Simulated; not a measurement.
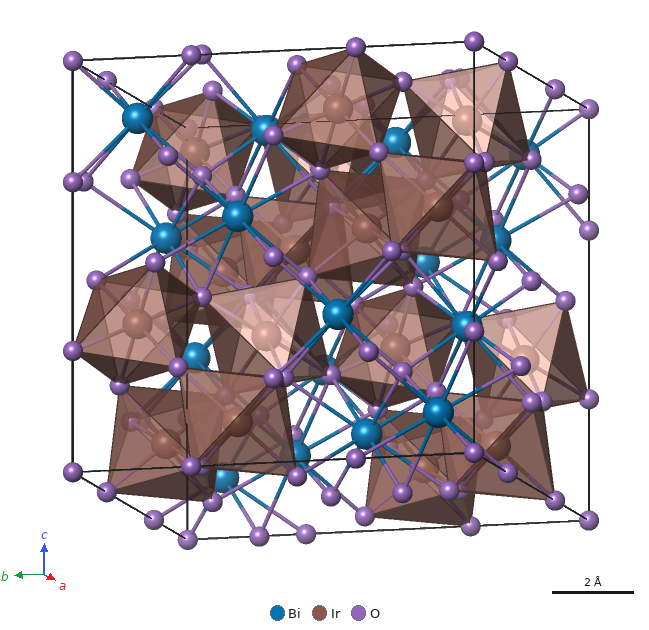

Figure: polyhedral view from a general direction. The edges of the conventional unit cell are marked. Some neighbours outside the box are added.

The lattice constants are a = 10.427 Å, b = 10.427 Å, c = 10.427 Å, α = 90.00°, β = 90.00°, γ = 90.00°.

Bonds shown: Bi–O up to 2.78 Å, Ir–O up to 2.55 Å (cut-off distances).

The composition is Bi2Ir2O7.

Q: State the lattice type.

A: Face-centred cubic.

Q: How many neighbours does Bi have, and of what kind?

A: Each Bi has eight O in a distorted cubic arrangement at about 2.3 to 2.6 Å.

Q: In how many dimensions do the bonds extend?

A: The bonds build a three-dimensional framework.

Q: What are the polyhedra, and do they share corners, edges or faces?

A: The polyhedra are IrO6 octahedra; they share corners.

Its origin is a structure listed in the Materials Project. The geometry comes from a coarse first relaxation with DFT PBE, scalar-relativistic, plane waves, PAW.

Timing: the PBE cell relaxation behind this (22 atoms in its input) took 1.9 min on one thread of Arm Neoverse V1, with a peak memory of 0.69 GiB. The host was shared, so the time is rough. The program was a development build.
